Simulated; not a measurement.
Consider Zr3S2.

```
Zr S
1.0
     2.86457   -4.96159    0.00000
     5.72915    0.00000    0.00000
     2.86457   -1.65386    6.86940
Zr S
6 4
Direct
  0.75000 0.41184 0.75000
  0.25000 0.91184 0.25000
  0.08816 0.75000 0.75000
  0.58816 0.25000 0.25000
  0.41184 0.08816 0.75000
  0.91184 0.58816 0.25000
  0.83252 0.83252 0.50244
  0.33252 0.33252 0.00244
  0.66748 0.66748 0.99756
  0.16748 0.16748 0.49756
```

Space group R32; a cell that goes back to a database of computed crystals (as listed there, or changed since), not necessarily the ambient phase.

The calculation used DFT PBEsol, scalar-relativistic, plane waves, PAW.

**Predict the valence pseudo-density and electron localisation function between the atoms.**

Zr–S (2.57 Å): ρ at the midpoint is about 0.38 e/Å³; the ELF peaks at about 0.85 in the valence shell of S, 0.8 Å from its nucleus, and is about 0.25 at the midpoint; no localised pair shows between them.
The ELF has a maximum of about 0.75 in the space between the atoms, on no atom or two-centre bond.

**Does the calculation give a band gap?**

It is metallic or semimetallic at this level of theory: no gap opens.

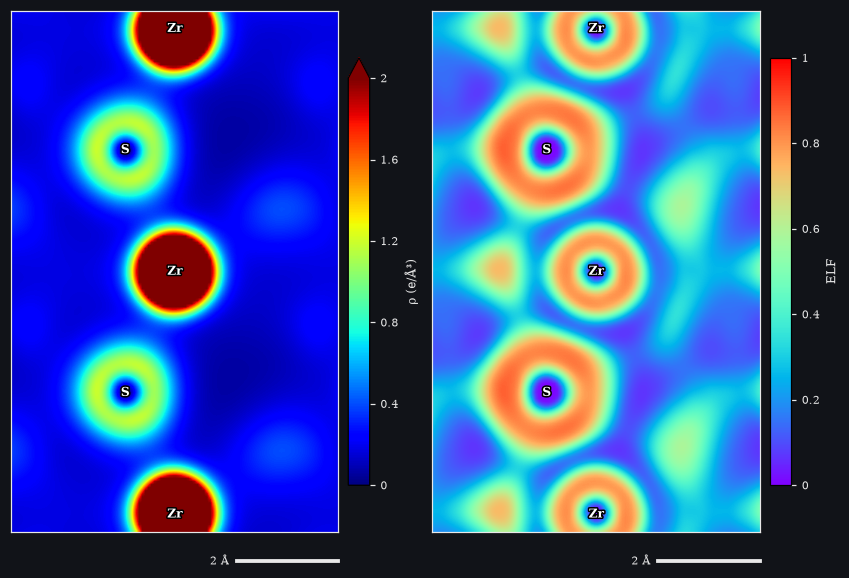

Computed valence pseudo-density and electron localisation function on the (101̄) plane of the calculation cell, in this order. 

The PBEsol single point behind this (10 atoms in its input) took 2.2 min on 2 threads of Intel Xeon 6975P-C (Granite Rapids), with a peak memory of 2.8 GiB. Command: `dft run input.yaml --threads 2 --pin off --max-ram 5120MiB --backend cpu --events-out ev --progress --plain --runs-dir out`. The host was shared, and the program was a development build.
